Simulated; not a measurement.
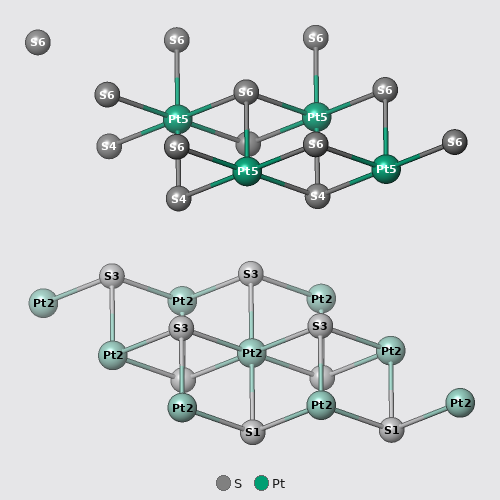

The system is a bilayer of two PtS₂ sheets (1T type) (6 atoms in the cell); the picture shows the structure at the first grid point; the lower layer is drawn fainter. The upper layer of a bilayer is slid over the lower one; relaxed at each slide: nothing; the origin of the map has S4 above S3; the distance between the facing planes is held at 3.69 Å. Places are given modulo a cell vector. The map is drawn in real space over the plane of the slide. The scan uses a 6 × 6 grid; 10 points were computed and 26 follow by symmetry. Energies: meV/Å², counted from the lowest grid point. At a held distance the lowest stacking need not be the one that binds best once the distance relaxes. Level of theory: DFT PBE+D3(BJ), scalar-relativistic, plane waves, PAW. Settings: cutoff 420 eV, k-mesh 9×9×1, gaussian smearing 0.05 eV, no spin polarisation.

Its coordinates:

```
CELL_PARAMETERS angstrom
3.54153 0.00000 0.00000
-1.77076 3.06705 0.00000
0.00000 0.00000 22.46706
ATOMIC_POSITIONS crystal
S 0.66668 0.33335 0.20029
Pt 0.00000 0.00000 0.25557
S 0.33333 0.66667 0.31083
S 0.33333 0.66667 0.47507
Pt 0.66666 0.33335 0.53035
S 0.00000 0.00002 0.58562
```

Range: slide of the upper layer along the first cell vector from 0.000 to 0.833; slide of the upper layer along the second cell vector from 0.000 to 0.833.

### What landscape does the calculation give?

The lowest grid point is at (2/6, 4/6) of the cell vectors. There is a further well near (4/6, 2/6) of the cell vectors (0.042 meV/Å² above the lowest at that grid point). The highest grid point, (0/6, 0/6) of the cell vectors, lies 2.09 meV/Å² above the lowest. On the interpolated surface the easiest way out of the lowest well to the well at (4/6, 2/6) of the cell vectors passes a barrier of about 0.21 meV/Å². Facing atoms of the upper layer at the lowest point: S above S of a deeper plane, the Pt behind them above Pt; at the highest: S above S, the Pt behind them above S.

```csv
"second ↓, first →",0/6,1/6,2/6,3/6,4/6,5/6
5/6,1.60,0.88,0.21,0.21,0.88,1.60
4/6,0.66,0.21,0.00,0.21,0.66,0.90
3/6,0.21,0.21,0.21,0.21,0.24,0.24
2/6,0.66,0.88,0.66,0.24,0.04,0.24
1/6,1.60,1.60,0.90,0.24,0.24,0.90
0/6,2.09,1.60,0.66,0.21,0.66,1.60
```

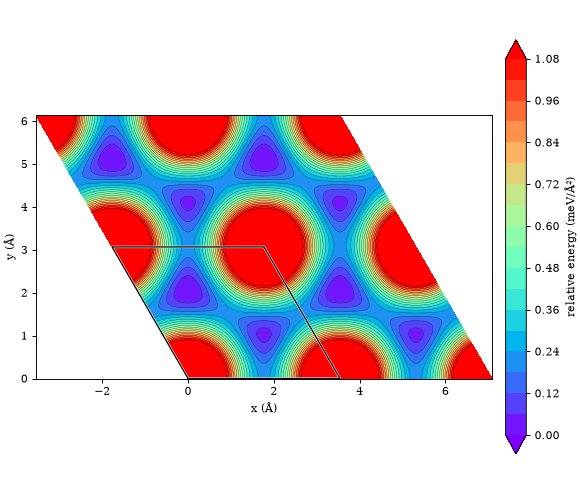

The picture shows filled contours, the outline of one cell of the 2 × 2 shown, one colour for all values above the top of the scale. Between grid points the surface is interpolated.

Each point was launched as `dft run input.yaml --threads 1 --pin off --max-ram 3072MiB --backend cpu --events-out ev --progress --plain --runs-dir out`. The whole map (10 points run) took 8.3 min on 1 thread of Arm Neoverse N1, on a shared host.

PAW datasets: the set soft_1.
